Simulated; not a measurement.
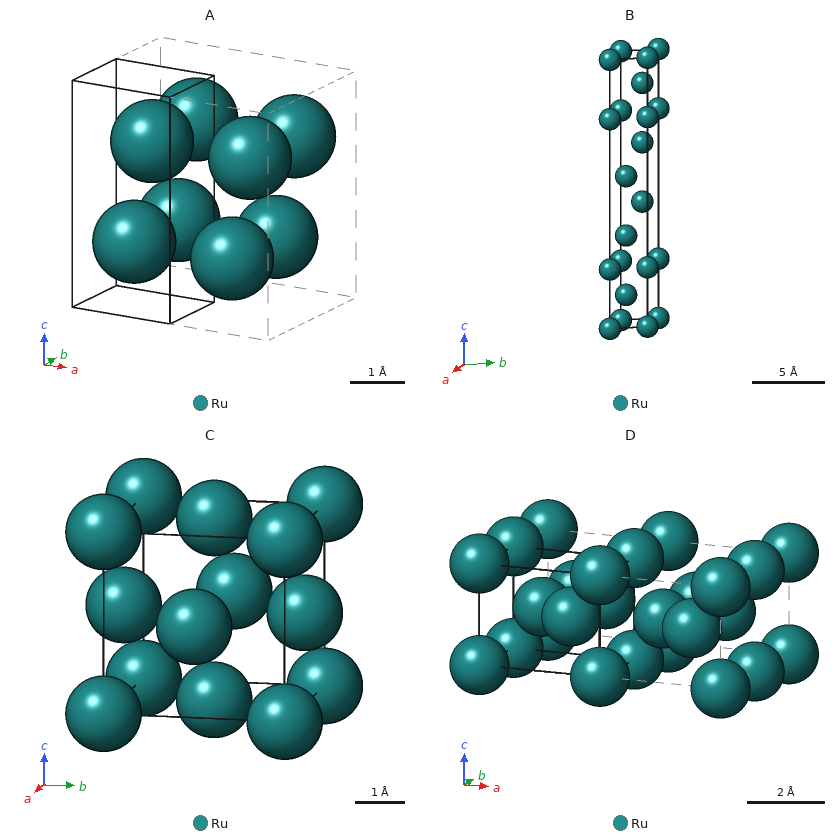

Four structures of Ru, each relaxed to rest (conventional cells in solid outline, small ones repeated, each panel with its own scale). Method: DFT PBE, scalar-relativistic, plane waves, PAW, without spin polarisation.

**Name the structure in each panel.**

A: hexagonal close-packed (Mg type), P6_3/mmc; B: α-samarium (9R) type, R-3m; C: face-centred cubic (Cu type), Fm-3m; D: ω phase (AlB₂-like), P6/mmm.

**Which of these is lowest in energy, and how far above it do the others lie?**

A, then B (+44 meV/atom), C (+116 meV/atom) and D (+263 meV/atom), energies at zero smearing.

**Collect the results in a table.**

| panel | structure | E − E(lowest) (meV/atom) | volume (Å³/atom) | gap (eV) |
| --- | --- | --- | --- | --- |
| A | P6_3/mmc | 0 | 13.8 | metal |
| B | R-3m | 44 | 13.8 | metal |
| C | Fm-3m | 116 | 13.8 | metal |
| D | P6/mmm | 263 | 14.1 | metal |

**The same structures were relaxed again with PBEsol. Does the order change?**

No, every level gives the same order.

| panel | PBE (meV/atom) | PBEsol (meV/atom) |
| --- | --- | --- |
| A | 0 | 0 |
| B | 44 | 41 |
| C | 116 | 117 |
| D | 263 | 278 |

Some of these may be structure types tried for this composition rather than known phases, and the most stable form need not be among them. Gaps are taken on the k-mesh or band path of each run.

Wall times: PBEsol cell relaxation (3 runs), 9 s to 4.5 min each on 1 to 2 threads; PBE cell relaxation (4 runs), 5.1 s to 2.6 min each on one thread; PBEsol single point (2 atoms), 69 s on one thread. They ran on various Arm Neoverse and Intel Xeon processors (where recorded). The times give a sense of scale, and aren't a controlled comparison. Some hosts were shared, so the times are rough. The program was a development build.
